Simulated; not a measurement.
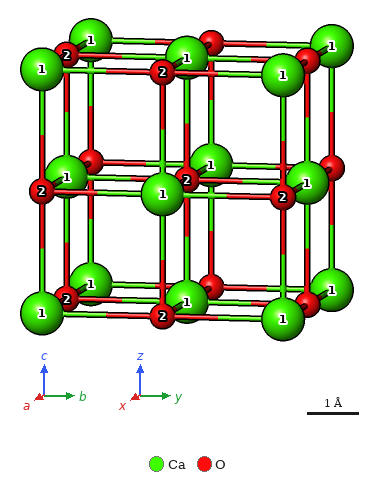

Energy scan for a crystal of CaO (Fm-3m), in which the cell is strained equally along x and y and separately along z, with the atoms kept at their fractional coordinates. x, y and z are the Cartesian axes of the input. The picture shows the reference cell. The picture is a ball-and-stick view of the conventional cell (4 times the calculation's cell), seen slightly off an axis. Lengths and directions refer to the drawn axes.

Level of theory: DFT PBE, scalar-relativistic, plane waves, PAW. Settings: plane-wave cutoff 420 eV; k-point mesh 8 × 8 × 8; occupations gaussian; smearing width 0.05 eV; no spin polarisation. Energies (free energies at the smearing named) are counted from the cell as listed in its source, which wasn't relaxed.

```
Ca O
1.0
     0.00000    2.44900    2.44900
     2.44900    0.00000    2.44900
     2.44900    2.44900    0.00000
Ca O
1 1
Direct
  0.00000 0.00000 0.00000
  0.50000 0.50000 0.50000
```

Q: Give the energy at each point on a grid with rows −0.080, −0.040, 0.000, 0.040, 0.080 and columns −0.080, −0.040, 0.000, 0.040, 0.080 (strain along x and y; strain along z).

A: Rows: strain along x and y; columns: strain along z; values in meV/atom.

```tsv
	−0.080	−0.040	0.000	0.040	0.080
−0.080	230.5	152.7	119.2	113.2	124.0
−0.040	83.8	24.8	8.2	17.4	41.5
0.000	40.3	−0.3	0.0	24.5	62.4
0.040	62.2	39.4	56.4	96.0	147.7
0.080	124.3	118.5	151.4	206.0	271.3
```

In pairs of (strain along x and y; strain along z): the lowest computed point lies at (0.000, −0.040) (−0.3 meV/atom), the highest at (0.080, 0.080) (271.3 meV/atom). The valley is tilted: raising the in-plane strain is made harder by raising the strain along z. Over the ranges scanned the energy rises more along the first axis, the in-plane strain. The pressure runs from −15.9 GPa at (0.080, 0.080) to 34.7 GPa at (−0.080, −0.080).

As a map, interpolated between the computed points (dots):

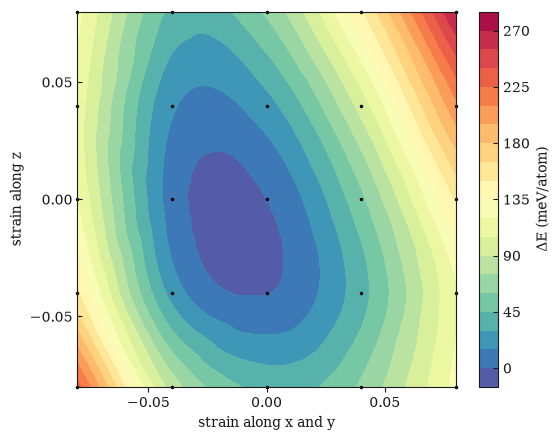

Cost: 25 of the runs behind this (PBE single point; inputs of 2 atoms) took 0.7 to 2.7 s of wall time each (median 1.4 s), on one thread of Arm Neoverse V1 or Arm Neoverse V2. Launch command: `dft run input.yaml --threads 1 --pin off --max-ram 2560MiB --backend cpu --events-out ev --progress --plain --runs-dir out`. The hosts were shared with other jobs. The program was a development build.
